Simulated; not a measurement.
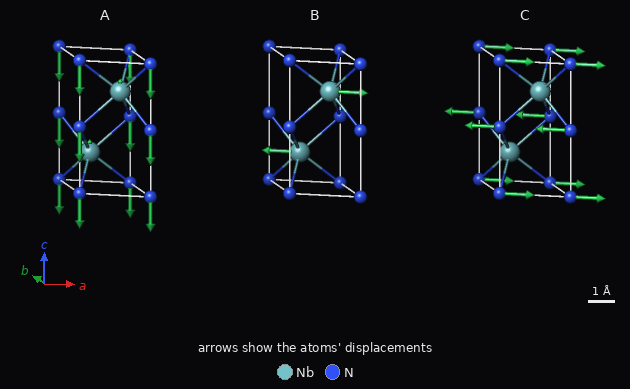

Modes of crystalline NbN relaxed at 22 GPa, space group P6₃/mmc (No. 194), at the zone centre (one member of each degenerate set). The green arrows give the relative displacements of the atoms. Style: ball-and-stick. Shown: the cell of the calculation, slightly off an axis.

Method: DFT PBEsol, scalar-relativistic, plane waves, PAW.

The frequencies depend somewhat on the k-mesh and the smearing.

Give the symmetry species and the selection rules of each.

Answer. A is A₂u, infrared-active by symmetry (702 cm⁻¹). B is E₂g, Raman-active by symmetry (201 cm⁻¹). C is E₂u, silent by symmetry (neither infrared- nor Raman-active) (543 cm⁻¹). The crystal has a centre of inversion, so no mode is both. In a metal the free carriers screen the infrared response.

Run time: the PBEsol phonon run behind this took 1.7 min of wall time on one thread of AMD EPYC 9R45 (Zen 5), with a peak memory of 2 GiB. The host was shared, so the time is rough. The program was a development build.
